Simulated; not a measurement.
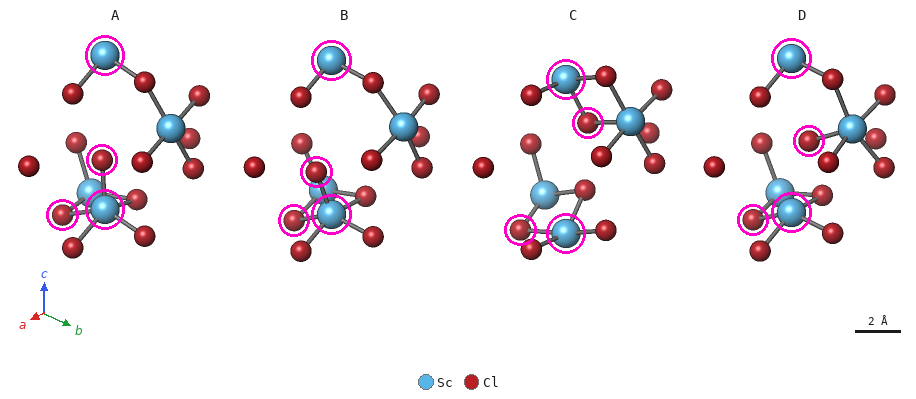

4 geometries from a converged minimum-energy path of a defect cell of composition Sc$_{4}$Cl$_{11}$ with a Cl vacancy (15 atoms in the cell), shuffled. Style: ball-and-stick. Shown: the atoms within 4.8 Å of the middle of the path, slightly off an axis. The atoms that move most are ringed. Bonds to atoms that aren't drawn are left out.

These are results of DFT, PAW plane waves, PBE, not measurements. Set-up: plane-wave cutoff 420 eV; k-point mesh 3 × 2 × 2; cold smearing 0.15 eV; 5 movable images; climbing image; force threshold 0.05 eV/Å; iteration limit 40.

Q: One of them is the converged climbing image. Which?

A: D. In order along the path, whose images run from 0 to 6: C (image 0, 0.00 eV), D (image 2, +1.12 eV), A (image 4, +0.88 eV), B (image 5, +0.33 eV). A Cl atom travels furthest, 3.66 Å from end to end, along [1 −1 −3], on a path that bends up to 0.40 Å away from the straight line. At the highest image its nearest neighbour (Sc) is 2.41 Å away, against 2.39 Å at the start, and the surrounding atoms stand up to 0.68 Å off the mean of their end positions.

Limits of the set-up: the cell has an odd number of electrons but was run without spin polarisation; the k-point mesh may be coarse for a cell with partly filled bands; the periodic images lie only 6.5 Å apart, so the values are limited by the cell's size.

Cost: 4.2 min on 4 threads of AMD EPYC 9R45 96-Core Processor (Zen 5) (shared host), peak memory 2.4 GiB.
